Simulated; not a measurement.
# Ga (Cmce): notebook

One crystal, Ga, is run at these levels: PBEsol; tasks: relaxation of cell and atoms.

All numbers are computed with an electronic-structure code; they aren't measurements. Logs are shortened: lines on timing, memory, paths and dates and some standing lists are left out, and cuts for length are marked.

**1. The structure**

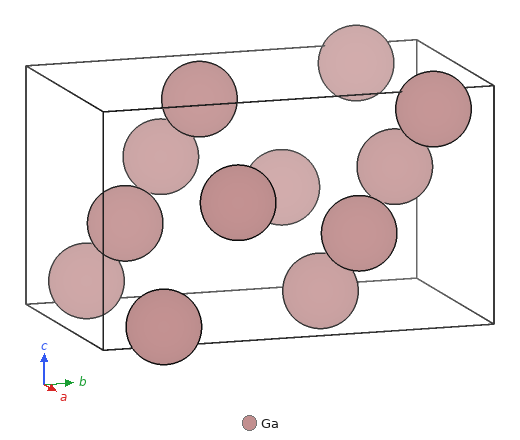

The structure, seen slightly off an axis (gallium pink).

**2. Relaxation of cell and atoms, PBEsol, target pressure 10 GPa, at which the enthalpy is minimised**

Contents of input.yaml:

```yaml
crystal:
  lattice:
    - [2.2615, -3.8305, 0.0]
    - [2.2615, 3.8305, 0.0]
    - [0.0, 0.0, 4.524]
  atoms:
    - { symbol: Ga, position: [0.3451, 0.6549, 0.419] }
    - { symbol: Ga, position: [0.1549, 0.8451, 0.919] }
    - { symbol: Ga, position: [0.6549, 0.3451, 0.581] }
    - { symbol: Ga, position: [0.8451, 0.1549, 0.081] }
hamiltonian:
  xc: pbesol
  pseudopotentials: { kind: paw }
kpoints:
  mp_grid: { grid: [7, 7, 6] }
scf:
  occupations: { method: fermi_dirac, width: 0.05 }
output:
  forces: true
  stress: true
  eigenvalues: true
  write_density: true
  write_potential: true
  elf: true
  volumetric_format: npy
relax:
  f_tol: 0.01
  max_steps: 40
  cell: { stress_tol: 0.05, p_target: 10.0 }
```

Potentials or basis: built-in PAW.

Started as:

```bash
$ dft run input.yaml --threads 2 --pin off --max-ram 5632MiB --backend cpu --events-out ev --progress --plain --runs-dir out
```

The program printed:

```text
Warning: RAYON_NUM_THREADS=2 ignored (pool sized by the plan → 2); use --threads N
Engine: dft, aarch64-unknown-linux-gnu
Pseudopotentials: kind: paw
Pseudopotential: Ga, paw, valence charge 13, recommended cutoff 420 eV (normal), Ga.paw
Functional definition: PBEsol
  exchange = pbesol_x
  correlation = pbesol_c
Crystal: 4 atoms, lattice volume = 78.380 Å³
Basis set: ecut = 420 eV, 1517 PW (Γ), exchange–correlation on 60×60×64 points (8 copies of the dense FFT grid, shifted against one another)
Bands: 32, of which v1, the nominal top of the filled ones, is band 26 counted from 1 (25 counted from 0)
Symmetry: 8 space group operations
Space group: Cmce (ITA 64), of the structure as read, at distance tolerance 4.3e-5 Å
k-points: 64 of 294
Non-local potential: Ga, projectors of the file, l = 0: 2, l = 1: 2, l = 2: 3, l = 3: 1
PAW form: soft (Blöchl's): semilocal exchange-correlation on the pseudo side does not see the compensation charge
PAW frozen core: Ga, regenerated for the run's functional, and the local potential with it (the file was generated under x = pbe(κ = 0.804, μ = 0.2195149727645171), c = pbe(β = 0.06672455060314922))
PAW one-centre angular grid: Ga, 590 points (default); XC on 64 Gauss nodes
Initial density: superposition of atomic densities (neutral atoms: chi_scale 0, normalization atom), corrected by the library's trained network
Initial wavefunctions: pseudopotential atomic-orbital guess
Functional: x = pbesol(κ = 0.804, μ = 0.12345679012345678), c = pbesol(β = 0.046)
SCF iter   1: F=—  HF=-14972.789918 eV  |F-HF|=—  |Δ(HF+E_count)|=         —  Δρ=1.97e-3  dr2=3.33e-3  ethr=1.77e-3  ⟨swp⟩=5.9  Hψ=7918  notcnv=0  defer=4
preconditioner: auto → Kerker (q_TF=auto, 2.548 Å⁻¹)  [metal: Δε(μ)=0.036 eV  Ē_g=16.039 eV  σ=0.050 eV  W_gap=0.18  n_scr=20 (ndim 8)  ℏωp=30.2 eV  f_vac=0.006  D(μ)=1.10/eV (n_scr^D=2)]
SCF iter   2: F=—  HF=-14972.785779 eV  |F-HF|=—  |Δ(HF+E_count)|=   4.14e-3  Δρ=1.25e-3  dr2=1.48e-3  ethr=6.40e-6  ⟨swp⟩=2.3  Hψ=3992  notcnv=0  defer=5
SCF iter   3: F=—  HF=-14972.785509 eV  |F-HF|=—  |Δ(HF+E_count)|=   2.70e-4  Δρ=3.79e-4  dr2=2.32e-4  ethr=2.84e-6  ⟨swp⟩=2.8  Hψ=3768  notcnv=0  defer=5
SCF iter   4: F=—  HF=-14972.785501 eV  |F-HF|=—  |Δ(HF+E_count)|=   8.70e-6  Δρ=2.57e-4  dr2=6.73e-5  ethr=4.46e-7  ⟨swp⟩=2.0  Hψ=3615  notcnv=0  defer=5
SCF iter   5: F=—  HF=-14972.785468 eV  |F-HF|=—  |Δ(HF+E_count)|=   3.22e-5  Δρ=2.58e-4  dr2=2.47e-5  ethr=1.29e-7  ⟨swp⟩=2.0  Hψ=3674  notcnv=0  defer=5
SCF iter   6: F=—  HF=-14972.785455 eV  |F-HF|=—  |Δ(HF+E_count)|=   1.32e-5  Δρ=4.43e-5  dr2=1.12e-6  ethr=4.76e-8  ⟨swp⟩=2.0  Hψ=3283  notcnv=0  defer=5
SCF iter   7: F=—  HF=-14972.785455 eV  |F-HF|=—  |Δ(HF+E_count)|=   4.55e-7  Δρ=2.22e-5  dr2=2.08e-7  ethr=2.15e-9  ⟨swp⟩=2.0  Hψ=3674  notcnv=0  defer=5
SCF iter   8: F=-14972.785455 eV  HF=-14972.785455 eV  |F-HF|=1.04e-7  |Δ(HF+E_count)|=   7.83e-8  Δρ=1.16e-5  dr2=5.51e-8  ethr=1.92e-10  ⟨swp⟩=8.8  Hψ=12857  notcnv=0
SCF 1 converged in 8 iterations: F = -14972.785455 eV  dr2 = 5.51e-8
relax step   1: F+E_penalty+E_count = -14972.78545465 eV  Δ(F+E_penalty+E_count) = +0.000e0 eV  max|allowed force component| = 1.166e-1 eV/Å  Δτ_max = 0.0000 Å  P = -1.578 GPa  Ω = 78.380 Å³  (8 SCF iters, dr2 threshold 1.00e-7 eV, accepted)
[... 17 lines left out ...]
relax step   7: F+E_penalty+E_count = -14972.56526360 eV  Δ(F+E_penalty+E_count) = +9.966e-4 eV  max|allowed force component| = 4.038e-3 eV/Å  Δτ_max = 0.0029 Å  P = +10.000 GPa  Ω = 67.486 Å³  energy of the carried Pulay correction = +4.950e-6 eV  (5 SCF iters, dr2 threshold 6.67e-9 eV, accepted)
[... 7 lines left out ...]
relax step   8: F+E_penalty+E_count = -14972.56525944 eV  Δ(F+E_penalty+E_count) = +4.159e-6 eV  max|allowed force component| = 4.038e-3 eV/Å  Δτ_max = 0.0000 Å  P = +10.000 GPa  Ω = 67.486 Å³  stress off target by 4.67e-2 GPa  SCF on the basis re-selected at this cell (its energy is not comparable with the rows above)  (4 SCF iters)
basis re-selected at this cell: Δ(F+E_penalty+E_count) = +4.159e-6 eV, ΔP = +0.000 GPa vs the last step (what re-selecting the basis moved, of the pressure what is left beyond the Pulay correction that the steps carried, after the strain that the cell walked since its last selection, with what the two solves' SCF thresholds leave and, on support functions, any second-order correction that the steps lacked; it is no measure of the basis error at this ecutwfc). This SCF's stress stands 4.67e-2 GPa from its target on what of the cell is left free (relax.cell.stress_tol is 5.00e-2 GPa) and its largest allowed force component is 4.04e-3 eV/Å (relax.f_tol is 1.00e-2 eV/Å): within both
SCF converged after 4 iterations
Free energy (F): -14972.565259 eV
Harris-Foulkes:  -14972.565259 eV  (|F-HF|=3.64e-12)
Internal energy: -14972.559749 eV  (E = F + TS)
E sigma→0 (E₀):  -14972.562504 eV
Entropy (-TS):   -0.005510 eV (-1.378 meV/atom)
Fermi energy:    11.024712 eV
--- Per-component energies (eV) ---
  E_band       = -92.073366
  E_kinetic    = 469.369706
  E_local      = -7185.441469  (includes V_loc(G=0)·N_el)
  E_nonlocal   = 1694.957960
  E_hartree    = 3397.035566
  E_xc         = -279.805529
  E_vxc        = -239.545658  (∫ρ·V_xc dr)
  E_paw        = -7786.634043  (= ΣΔE_a)
  E_vpaw       = -1625.484558  (= ΣTr[D̂ρ^β])
  E_aug_tail   = -0.000481  (compensation charges beyond the density's cutoff)
  E_ewald      = -5285.493371
  E_core_change = 3.451911  (= ΣΔE_core)
  E_smearing   = -0.005510  (= −TS)
  E_closure    = 0.000000  (closes the sum)
  Σ components = -14972.565259   (vs F -14972.565259, Δ=0.00e0)
--- Forces (eV/Å), atoms counted from 1 ---
  atom   1  Ga     0.00000000     0.00403849     0.00250991
  atom   2  Ga    -0.00000000    -0.00403849     0.00250991
  atom   3  Ga    -0.00000000    -0.00403849    -0.00250991
  atom   4  Ga     0.00000000     0.00403849    -0.00250991
  max |Σ_I F_I| component: 0.00e0 eV/Å
--- Stress (GPa, compression-positive) ---
       10.029839       0.000000       0.000000
        0.000000       9.953268      -0.000000
        0.000000      -0.000000      10.016472
  P = ⅓ Tr σ = 9.9999 GPa (99.999 kbar)
--- Band table (eV; the first three rows and the last of 64) ---
  k-point 0: bands = ["-4.4520", "-4.4334", "-4.3698", "-4.3539", "-4.3459", "-4.3081", "-4.2399", "-4.1358", "-4.1083", "-4.1048", "-4.0786", "-4.0479", "-4.0348", "-3.9907", "-3.9413", "-3.8863", "-3.8084", "-3.8024", "-3.7419", "-3.6639", "-1.2490", "6.6270", "6.7387", "8.9946", "9.8223", "9.8966", "11.9327", "11.9916", "12.0772", "16.9033", "16.9750", "18.2086"]
[... 3 lines left out ...]
--- Relaxed structure (6 steps of the walk, 6 accepted, 2 SCFs on fresh bases) ---
  F+E_penalty+E_count = -14972.56525944 eV   max|allowed force component| = 4.038e-3 eV/Å   (the final SCF, on the basis selected at the relaxed cell)
  cell:  # Å, volume = 67.4858 Å³
    - [2.1231933747716822, -3.664743909995986, 3.57231732624495e-33]
    - [2.1231933747716822, 3.664743909995986, -1.9439382618351837e-33]
    - [1.628739086312135e-33, -3.25747817262427e-33, 4.336597513866899]
  atoms:
    - { symbol: Ga, position: [0.34505186198843113, 0.6549481380115689, 0.4161058947518813] }
    - { symbol: Ga, position: [0.15494813801156893, 0.8450518619884311, 0.9161058947518812] }
    - { symbol: Ga, position: [0.6549481380115689, 0.34505186198843113, 0.5838941052481186] }
    - { symbol: Ga, position: [0.8450518619884311, 0.15494813801156893, 0.08389410524811867] }
```

It took 46 s on 2 threads of Arm Neoverse V1, shared host; peak memory 0.43 GiB.

Results:

| Item | Value |
| --- | --- |
| Free energy | -14972.5653 eV |
| Relaxed volume | 16.87 Å³/atom |
| Relaxed cell | a = 4.235 Å, b = 4.235 Å, c = 4.337 Å, α = 90.00°, β = 90.00°, γ = 119.83° |
| Space group after relaxing (to 0.05 Å) | Cmce (No. 64) |
| Energy change on relaxing (the enthalpy is what falls) | +55.0 meV/atom |
| Ionic steps | 8 |
| Pressure after relaxing | 10.0 GPa |
| Largest force after relaxing | 0.005 eV/Å |
| Band gap on the k mesh | none (metal or under the smearing width) |

Forces in eV/Å, atoms in the order of the input:
```
Ga   0.000  0.004  0.003
Ga   0.000 -0.004  0.003
Ga   0.000 -0.004 -0.003
Ga   0.000  0.004 -0.003
```

The path:
```tsv
step	energy change (eV)	largest force (eV/Å)	volume (Å³)
1	0.0000	0.1247	78.38
2	0.1402	0.1812	69.00
3	0.2494	0.0219	67.00
4	0.2171	0.0137	67.49
5	0.2164	0.0075	67.50
6	0.2192	0.0076	67.50
7	0.2202	0.0048	67.49
8	0.2202	0.0048	67.49
```

Final structure:
```
CELL_PARAMETERS angstrom
2.12319 -3.66474 0.00000
2.12319 3.66474 0.00000
0.00000 0.00000 4.33660
ATOMIC_POSITIONS crystal
Ga 0.34505 0.65495 0.41611
Ga 0.15495 0.84505 0.91611
Ga 0.65495 0.34505 0.58389
Ga 0.84505 0.15495 0.08389
```

The maps below are laid out on the conventional cell.

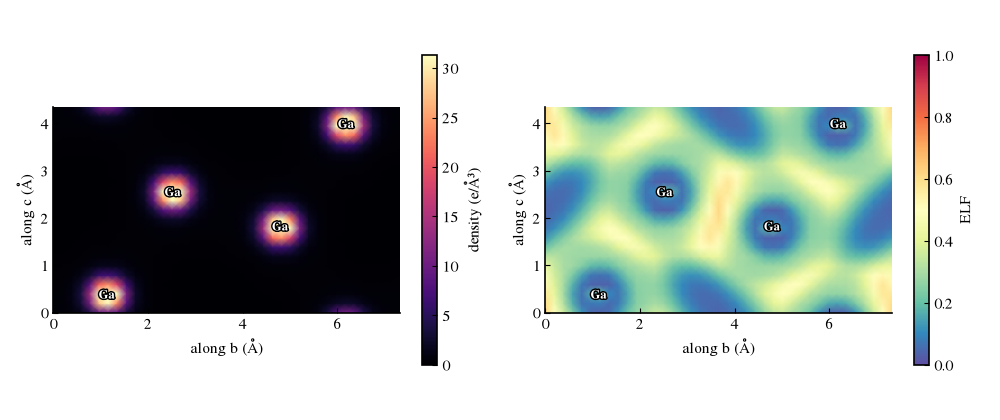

Density (left) and ELF (right) in the bc plane at x = 0.000 (fractional), which holds Ga. Only atoms in the plane are labelled; the density scale stops at 31.30 e/Å³. Both are smooth pseudo-fields of the valence electrons: close to the nuclei they are not physical.

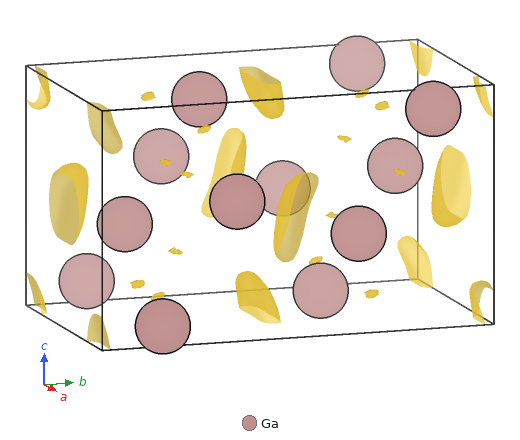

Surface of ELF = 0.52, just under the lower of the main maxima, in one cell; it is cut at the cell's faces.

ELF peaks at 0.62 on the Ga–Ga line, 1.3 Å from Ga; 0.58 between the atoms, 1.3 Å from Ga.

Caveat: the plane-wave basis is chosen anew once the cell has moved, so the energies of steps on either side of that aren't comparable; the PAW data sets come from PBE, with cores solved anew for the run's functional, which leaves a small shift of forces and pressure.

**3. Relaxation of cell and atoms, PBEsol, target pressure 20 GPa, at which the enthalpy is minimised**

input.yaml, as its differences from that of step 2:

```diff
@@ -21,6 +21,2 @@
   eigenvalues: true
-  write_density: true
-  write_potential: true
-  elf: true
-  volumetric_format: npy
 relax:
@@ -28,2 +24,2 @@
   max_steps: 40
-  cell: { stress_tol: 0.05, p_target: 10.0 }
+  cell: { stress_tol: 0.05, p_target: 20.0 }
```

Potentials or basis: built-in PAW.

Started as:

```bash
$ dft run input.yaml --threads 2 --pin off --max-ram 5632MiB --backend cpu --events-out ev --progress --plain --runs-dir out
```

Run time: 40 s. Hardware: 2 threads of Arm Neoverse V1, shared host; peak memory 0.42 GiB.

It converged, with:

| Item | Value |
| --- | --- |
| Free energy | -14972.1040 eV |
| Relaxed volume | 15.61 Å³/atom |
| Relaxed cell | a = 4.138 Å, b = 4.138 Å, c = 4.209 Å, α = 90.00°, β = 90.00°, γ = 119.98° |
| Space group after relaxing (to 0.05 Å) | Cmce (No. 64) |
| Energy change on relaxing (the enthalpy is what falls) | +170.4 meV/atom |
| Ionic steps | 6 |
| Pressure after relaxing | 20.0 GPa |
| Band gap on the k mesh | none (metal or under the smearing width) |

The path:
| step | energy change (eV) | largest force (eV/Å) | volume (Å³) |
| --- | --- | --- | --- |
| 1 | 0.0000 | 0.1247 | 78.38 |
| 2 | 0.1765 | 0.1526 | 68.29 |
| 3 | 1.0019 | 0.0668 | 60.17 |
| 4 | 0.6836 | 0.0191 | 62.39 |
| 5 | 0.6777 | 0.0014 | 62.44 |
| 6 | 0.6814 | 0.0017 | 62.44 |

Final structure:
```cif
data_structure
_symmetry_space_group_name_H-M 'P 1'
_symmetry_Int_Tables_number 1
_cell_length_a 4.1383
_cell_length_b 4.1383
_cell_length_c 4.2092
_cell_angle_alpha 90.000
_cell_angle_beta 90.000
_cell_angle_gamma 119.984
_cell_volume 62.44
loop_
_atom_site_label
_atom_site_type_symbol
_atom_site_fract_x
_atom_site_fract_y
_atom_site_fract_z
_atom_site_occupancy
Ga1 Ga 0.34541 0.65459 0.41685 1
Ga2 Ga 0.15459 0.84541 0.91685 1
Ga3 Ga 0.65459 0.34541 0.58315 1
Ga4 Ga 0.84541 0.15459 0.08315 1
```

Levels at points of the mesh, in eV from the Fermi level:
| k point | band 23 | band 24 | band 25 | band 26 | band 27 | band 28 | band 29 | band 30 |
| --- | --- | --- | --- | --- | --- | --- | --- | --- |
| (0.00, 0.00, 0.00) | -4.38 | -2.23 | -1.34 | -1.03 | 0.88 | 0.88 | 1.10 | 6.23 |
| (0.00, 0.00, -0.50) | -0.17 | -0.17 | -0.08 | -0.08 | 0.87 | 0.87 | 2.31 | 2.31 |

Caveat: the volume moved by over 15 % within the run, which can make the end points rough; the plane-wave basis is chosen anew once the cell has moved, so the energies of steps on either side of that aren't comparable; the PAW data sets come from PBE, with cores solved anew for the run's functional, which leaves a small shift of forces and pressure.

**4. Relaxation of cell and atoms, PBEsol, target pressure 30 GPa, at which the enthalpy is minimised**

input.yaml, as its differences from that of step 3:

```diff
@@ -21,2 +21,6 @@
   eigenvalues: true
+  write_density: true
+  write_potential: true
+  elf: true
+  volumetric_format: npy
 relax:
@@ -24,2 +28,2 @@
   max_steps: 40
-  cell: { stress_tol: 0.05, p_target: 20.0 }
+  cell: { stress_tol: 0.05, p_target: 30.0 }
```

Started as:

```bash
$ dft run input.yaml --threads 2 --pin off --max-ram 5632MiB --backend cpu --events-out ev --progress --plain --runs-dir out
```

Run time: 55 s. Hardware: 2 threads of Arm Neoverse V1, shared host; peak memory 0.43 GiB.

The run converged. Its results:

- Free energy: -14971.5473 eV
- Relaxed volume: 14.71 Å³/atom
- Relaxed cell: a = 4.067 Å, b = 4.067 Å, c = 4.122 Å, α = 90.00°, β = 90.00°, γ = 120.36°
- Space group after relaxing (to 0.05 Å): Cmce (No. 64)
- Energy change on relaxing (the enthalpy is what falls): +309.5 meV/atom
- Ionic steps: 9
- Pressure after relaxing: 30.0 GPa
- Band gap on the k mesh: none (metal or under the smearing width)

Step by step:
```csv
step,energy change (eV),largest force (eV/Å),volume (Å³)
1,0.0000,0.1247,78.38
2,0.1972,0.1257,67.92
3,1.2327,0.1177,58.85
4,1.2350,0.0337,58.84
5,1.2319,0.0129,58.84
6,1.2330,0.0025,58.84
7,1.2331,0.0047,58.84
8,1.2341,0.0008,58.83
9,1.2382,0.0007,58.83
```

Final structure:
```
Ga
1.0
     2.02260   -3.52875    0.00000
     2.02260    3.52875    0.00000
     0.00000    0.00000    4.12151
Ga
4
Cartesian
  2.0226 1.0882 1.7244
  2.0226 2.4406 3.7851
  2.0226 -1.0882 2.3971
  2.0226 -2.4406 0.3364
```

Levels at points of the mesh, in eV from the Fermi level:
| k point | band 22 | band 23 | band 24 | band 25 | band 26 | band 27 | band 28 | band 29 | band 30 | band 31 |
| --- | --- | --- | --- | --- | --- | --- | --- | --- | --- | --- |
| (0.00, 0.00, 0.00) | -4.69 | -4.40 | -2.38 | -1.59 | -0.85 | 0.83 | 0.87 | 1.05 | 6.47 | 6.83 |
| (0.00, 0.00, -0.50) | -11.18 | -0.20 | -0.20 | -0.16 | -0.16 | 1.08 | 1.08 | 2.43 | 2.43 | 4.11 |

The maps below are laid out on the conventional cell.

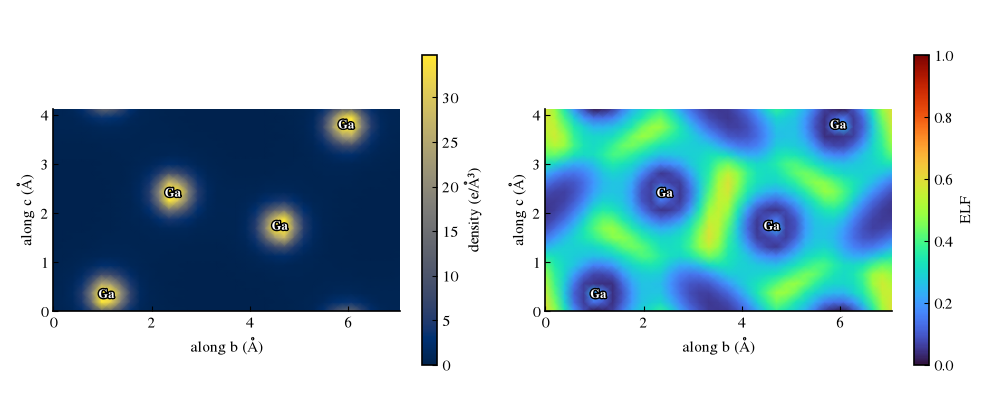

Density (left) and ELF (right) in the bc plane at x = 0.000 (fractional), which holds Ga. Only atoms in the plane are labelled; the density scale stops at 34.74 e/Å³. Both are smooth pseudo-fields of the valence electrons: close to the nuclei they are not physical.

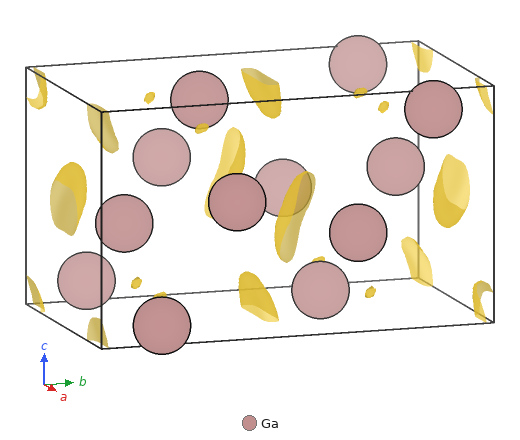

Surface of ELF = 0.53, just under the lower of the main maxima, in one cell; it is cut at the cell's faces.

Maxima of ELF: 0.59 on the Ga–Ga line, 1.1 Å from Ga; 0.59 between the atoms, 1.2 Å from Ga.

Caveat: the volume moved by over 15 % within the run, which can make the end points rough; the plane-wave basis is chosen anew once the cell has moved, so the energies of steps on either side of that aren't comparable; the PAW data sets come from PBE, with cores solved anew for the run's functional, which leaves a small shift of forces and pressure.

**5. Overview**

| cell | target pressure (GPa) | gap on the mesh (eV) | pressure (GPa) |
| --- | --- | --- | --- |
| relaxed to 10 GPa | 10 | none | 10.0 |
| relaxed to 20 GPa | 20 | none | 20.0 |
| relaxed to 30 GPa | 30 | none | 30.0 |

Alike in all rows: task relaxation of cell and atoms; level PBEsol; potentials or basis built-in PAW; no spin polarisation; k mesh 7 × 7 × 6; cutoff (eV) 420; smearing fermi-dirac 0.05 eV.

Caveats: the plane-wave basis is chosen anew once the cell has moved, so the energies of steps on either side of that aren't comparable; the PAW data sets come from PBE, with cores solved anew for the run's functional, which leaves a small shift of forces and pressure; the volume moved by over 15 % within the run, which can make the end points rough (some runs).

Total energies depend on the potentials used, so only differences within one code and one set of settings carry meaning.
